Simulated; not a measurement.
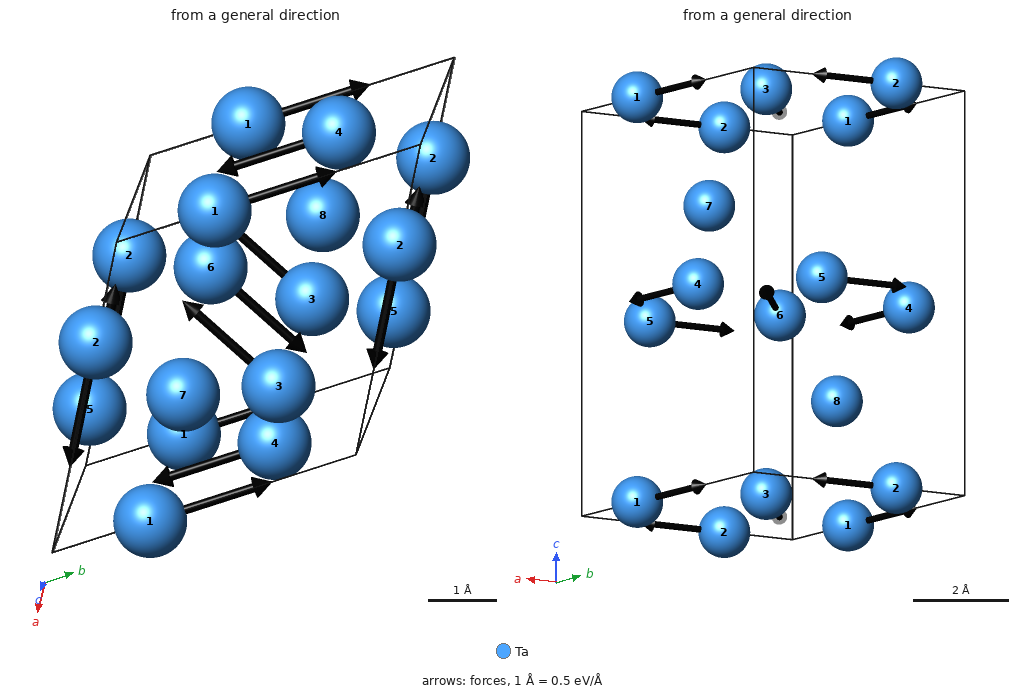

Structure drawing (spheres-only), viewed from two general directions. The simulation cell is outlined; an atom on or near a face, edge or corner is repeated at each equivalent position. The arrows are the computed forces on the atoms.

System: Ta. Calculation details: DFT PBEsol, scalar-relativistic, plane waves, PAW; a kinetic-energy cutoff of 420 eV, a 12×12×6 grid in reciprocal space, Gaussian smearing of 0.15 eV, no spin polarisation.

Are the forces small enough to call this converged?

No. The atoms still feel forces of up to about 0.7 eV/Å, far above a usual threshold of 0.01 to 0.03 eV/Å.

It goes back to a structure listed in the Materials Project. The cell was then strained or its atoms displaced on purpose. It was the input of a calculation with the program.

Cost: the PBEsol single point behind this (8 atoms in its input) took 20 s on 2 threads of Intel Xeon 6975P-C (Granite Rapids), with a peak memory of 0.89 GiB. The host was shared, so the time is rough. The program was a development build.
